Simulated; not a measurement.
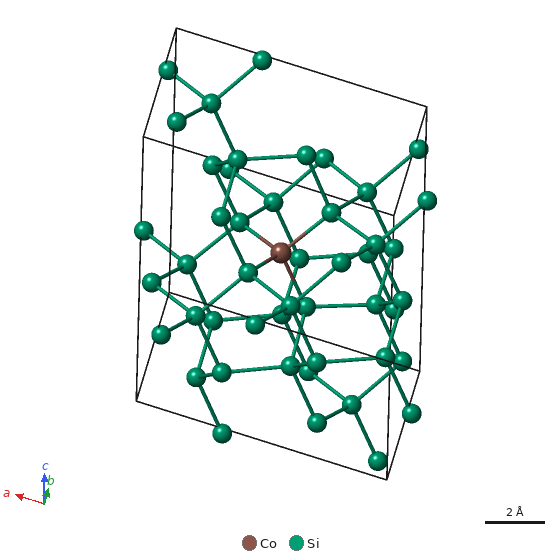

The image is a ball-and-stick drawing of a crystal, viewed from a general direction. One supercell is framed, with atoms on its boundary repeated. The host is Si, in a cell of 36 sites, and the cell carries a charge of +1.

> Name the defect and give its surroundings.

Cobalt on a silicon site (a substitutional impurity). It is bonded to four Si in a tetrahedral arrangement at about 2.3 Å.

Method: DFT PBE, scalar-relativistic, plane waves, PAW; a cutoff energy of 420 eV, a 2×2×2 mesh of k-points, Gaussian smearing of 0.02 eV, collinear spins.

> Does a spin moment come with the defect?

No net moment in this solution.

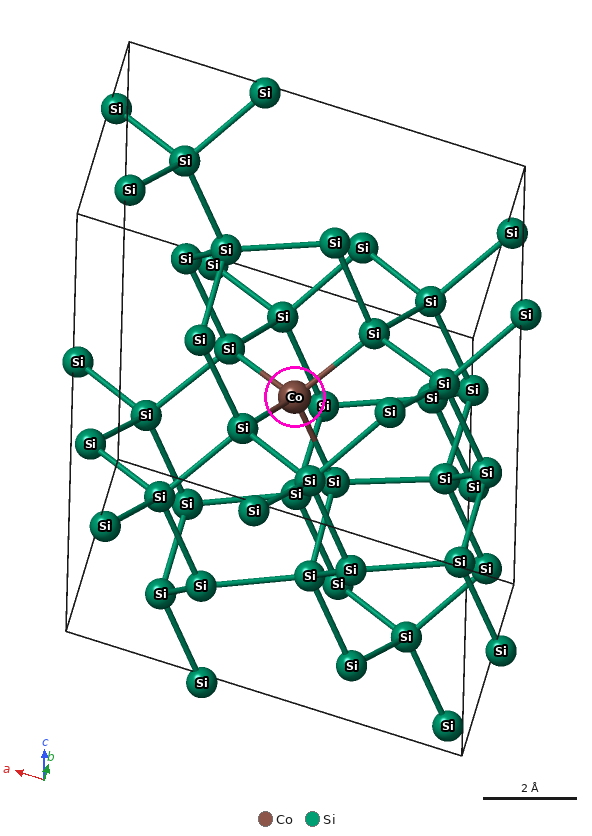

The same cell with a ring at the defect's site.

The atoms were relaxed in the host's cell with DFT PBE, scalar-relativistic, plane waves, PAW.

Cost: the PBE relaxation behind this (36 atoms in its input) took 51 s of wall time on 4 threads of Intel Xeon 6975P-C (Granite Rapids), with a peak memory of 2.1 GiB. The machine was shared with other jobs. The program was a development build.
